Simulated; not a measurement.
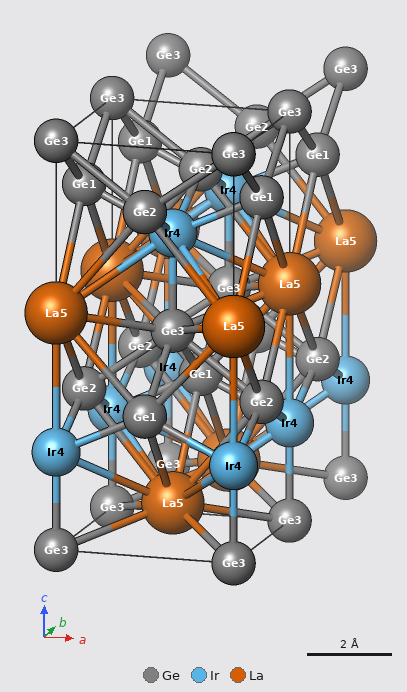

Reference structure: crystalline LaGe3Ir (built on the LaGe3Ir-type type). The picture is a ball-and-stick view of the conventional cell (2 times the calculation's cell), repeated 1 × 2 × 1 with one cell outlined, seen slightly off an axis. Lengths and directions refer to the drawn axes.

The calculation used an electronic-structure code, DFT r2SCAN, scalar-relativistic, plane waves, PAW. Settings: plane-wave cutoff 500 eV; k-point mesh 10 × 10 × 10; occupations gaussian; smearing width 0.05 eV; no spin polarisation.

Now this is done to it. The cell is strained by +3.0 % along a and none across it (volume +3.0 %), the atoms keeping their fractional coordinates. No relaxation follows.

Input file:
```yaml
crystal:
  lattice:
    - [-2.292909951, 2.226126166, 5.0412757667]
    - [2.292909951, -2.226126166, 5.0412757667]
    - [2.292909951, 2.226126166, -5.0412757667]
  atoms:
    - { symbol: Ge, position: [0.3423847317, 0.8423847317, 0.5] }
    - { symbol: Ge, position: [0.8423847317, 0.3423847317, 0.5] }
    - { symbol: Ge, position: [0.0001756349, 0.0001756349, 0.0] }
    - { symbol: Ir, position: [0.2389689404, 0.2389689404, 0.0] }
    - { symbol: La, position: [0.5791234512, 0.5791234512, 0.0] }
basis:
  ecutwfc: 500
  ecutrho_ratio: 4
kpoints:
  mp_grid: { grid: [10, 10, 10] }
hamiltonian:
  xc: r2scan
scf:
  occupations: { method: gaussian, width: 0.05 }
output:
  forces: true
  stress: true
  eigenvalues: true
```

Command:
```bash
dft run input.yaml --threads 4 --pin off --max-ram 7168MiB --backend cpu --events-out ev --progress --plain --runs-dir out
```

> What is the effect?

Some distances before and after: Ge–Ir 2.458 → 2.458 to 2.519 Å, Ge–Ge 2.736 → 2.736 to 2.791 Å, Ge–La 3.247 → 3.293 Å, Ge–La 3.264 → 3.264 to 3.310 Å. The space group (tolerance 0.01 Å) goes from I4mm (No. 107) to Imm2 (No. 44). Energy change: +11.3 meV per atom. Pressure: 0.0 GPa before, −3.2 GPa after. The principal stresses (compression positive) are −1.7 GPa along b, −1.9 GPa along c, −5.9 GPa along a. The largest force is 0.24 eV/Å, on Ir4, along +c. It is metallic before and after.

The changed structure in the same view:

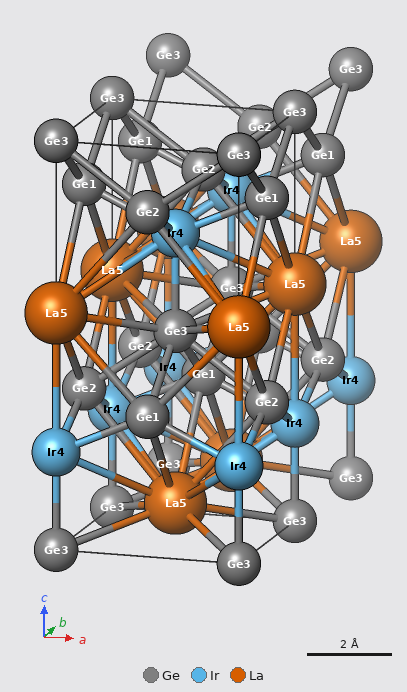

Wall times with 5 atoms in the input: r2SCAN single point, 39 s; r2SCAN fixed-volume relaxation, 71 s. They ran on 4 threads of Arm Neoverse V2. This isn't a like-for-like benchmark. The hosts were shared, so the times are rough. The program was a development build.
